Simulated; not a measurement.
System: SiGe, space group P6_3mc (No. 186).

Structure:
```
CELL_PARAMETERS angstrom
3.90445 0.00000 0.00000
-1.95223 3.38135 0.00000
0.00000 0.00000 6.45078
ATOMIC_POSITIONS crystal
Si 0.66667 0.33333 0.87461
Si 0.33333 0.66667 0.37461
Ge 0.66667 0.33333 0.50039
Ge 0.33333 0.66667 0.00039
```

How it was computed, with an electronic-structure code: deformation of a crystal at fixed volume, lengths along the axis scaled against those across it, fractional coordinates fixed, by plane-wave density functional theory with PAW datasets, free energies less that of the undisturbed cell, pressure positive in compression; scalar-relativistic. Level: LDA, no spin polarisation.

- wave cutoff: 420 eV
- k mesh: 12×12×8
- occupations: Gaussian
- smearing width: 0.03 eV
- k shift: (0, 0, 0) (mesh steps)
- start: as given
- path: axial
- axis direction: (0, 0, 1) (Cartesian unit vector)

Describe the result: the energy change and pressure against relative axial ratio. The relative axial ratio takes the values 0.80, 0.85, 0.92, 0.96, 1.00, 1.05, 1.10, 1.20, 1.30.

The energy change is 519 meV/atom at relative axial ratio 0.80 and 436 meV/atom at 1.30; the lowest computed point is at relative axial ratio 1.00 (0 meV/atom). The pressure goes from 5.814 GPa at relative axial ratio 0.80 to 4.921 GPa at 1.30, not monotonically, with a low of −2.099 GPa at 1.00, and changes sign near 0.90 and 1.14.

| axial ratio relative to the start | energy change (meV/atom) | pressure (GPa) |
| --- | --- | --- |
| 0.80 | 519 | 5.814 |
| 0.85 | 264 | 2.009 |
| 0.92 | 65 | −1.048 |
| 0.96 | 15 | −1.845 |
| 1.00 | 0 | −2.099 |
| 1.05 | 20 | −1.802 |
| 1.10 | 73 | −0.990 |
| 1.20 | 239 | 1.649 |
| 1.30 | 436 | 4.921 |

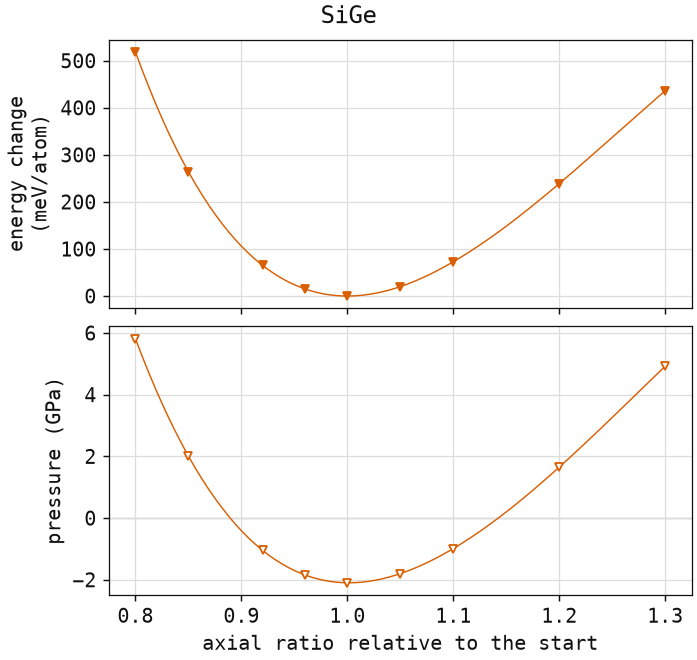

Limits of the calculation: gap closes along the scan on a mesh chosen for the insulator; narrow smearing for a metal; reference crystal is not relaxed; the atomic fractions, and in a volume scan the shape, are frozen while scaling, which makes layered, chain and framework solids too stiff.

Cost: 9 of the runs behind this (LDA single point; inputs of 4 atoms) took 13 to 23 s of wall time each (median 18 s), on one thread of Intel Xeon at 2.7 GHz. Launch command: `dft run input.yaml --threads 1 --pin off --max-ram 2560MiB --backend cpu --events-out ev --progress --plain --runs-dir out`. The hosts were shared, and the program was a development build.
